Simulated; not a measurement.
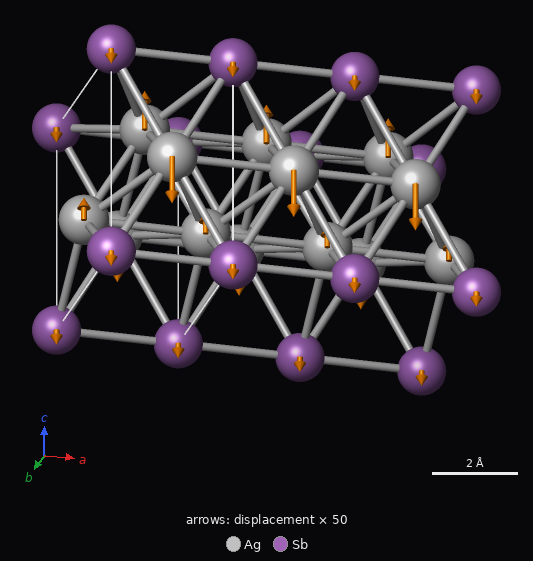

A relaxation of a crystal of Ag$_{3}$Sb (set up in Pmm2). The starting structure is drawn; orange arrows show the displacements (the part carried along by the change of the cell is left out), 50 times their true length.

The picture is a ball-and-stick view of the cell of the calculation, repeated 3 × 1 × 1 with one cell outlined, seen from a free direction.

All numbers below come from DFT PBEsol, scalar-relativistic, plane waves, PAW.

Input
```yaml
crystal:
  lattice:
    - [2.99, 0.0, 0.0]
    - [0.0, 4.82, 0.0]
    - [0.0, 0.0, 5.225]
  atoms:
    - { symbol: Ag, position: [0.5, 0.0, 0.5] }
    - { symbol: Ag, position: [0.0, 0.5, 0.35] }
    - { symbol: Ag, position: [0.5, 0.5, 0.83] }
    - { symbol: Sb, position: [0.0, 0.0, 0.0] }
basis:
  ecutwfc: 420
kpoints:
  mp_grid: { grid: [14, 10, 8] }
hamiltonian:
  xc: pbesol
scf:
  occupations: { method: gaussian, width: 0.1 }
output:
  forces: true
  stress: true
  eigenvalues: true
  write_density: true
  write_potential: true
  elf: true
  volumetric_format: npy
relax:
  adjacent_minimum: "off"
  f_tol: 0.005
  max_steps: 80
  cell: { stress_tol: 0.05 }
```

Run as
```bash
dft run input.yaml --threads 1 --pin off --max-ram 2560MiB --backend cpu --events-out ev --progress --plain --runs-dir out
```

Which element moves most?

Answer. Silver: up to 0.024 Å, against 0.008 Å for antimony.

What did the optimiser do to the structure, and how much energy did it gain?

Answer. Ag1 moves most relative to the cell: 0.024 Å along −c. Largest moves by element: Ag 0.024 Å, Sb 0.008 Å. The volume changes by +0.2 %, with a 2.990 → 3.226 Å (+7.9 %), b 4.820 → 4.668 Å (−3.2 %), c 5.225 → 5.009 Å (−4.1 %). Among the contacts that change: Ag1–Ag1 2.990 → 3.226 Å, Sb4–Sb4 2.990 → 3.226 Å, Ag2–Sb4 3.025 → 2.931 Å, Ag1–Ag3 2.963 → 2.886 Å. The space group stays Pmm2 (No. 25). Over 7 accepted moves (8 points after the start) the energy falls by 58.8 meV per cell of the calculation. The largest force component goes from 0.23 to 0.0022 eV/Å. Pressure: 0.24 GPa at the start and 0.00 GPa at the end. At 1 point the geometry stayed and the basis and grid were re-selected for the new cell (energy shift of 0.1 meV per cell of the calculation at most each time). The run took 21 min on 1 thread of Arm Neoverse N1 (shared host), peak memory 0.77 GiB.
